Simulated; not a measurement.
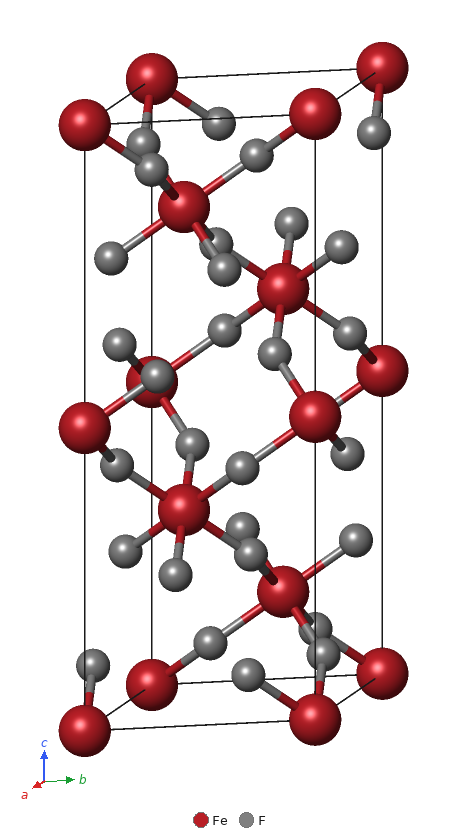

Ball-and-stick drawing of the structure, looking slightly off an axis. The edges of the conventional unit cell are marked.

Sticks mark F–Fe up to 2.43 Å (cut-off distances).

The composition is FeF$_{3}$.

> What is F bonded to?

Each F has two Fe in a bent arrangement.

> What are the neighbours of Fe?

Each Fe has six F in an octahedral arrangement.

> What kind of network do the bonds form?

The bonds build a three-dimensional framework.

It goes back to a measured structure from the Crystallography Open Database. Earlier steps of the study may have refined or changed the cell and positions. It went into a calculation with the program.

At this level of theory the cell isn't at rest (compressed, at 7 GPa), so its distances can differ from those at equilibrium, the more so the softer the solid.

The run behind this (8 atoms in its input) took 11 s on 2 threads (processor not recorded). The program was a development build.
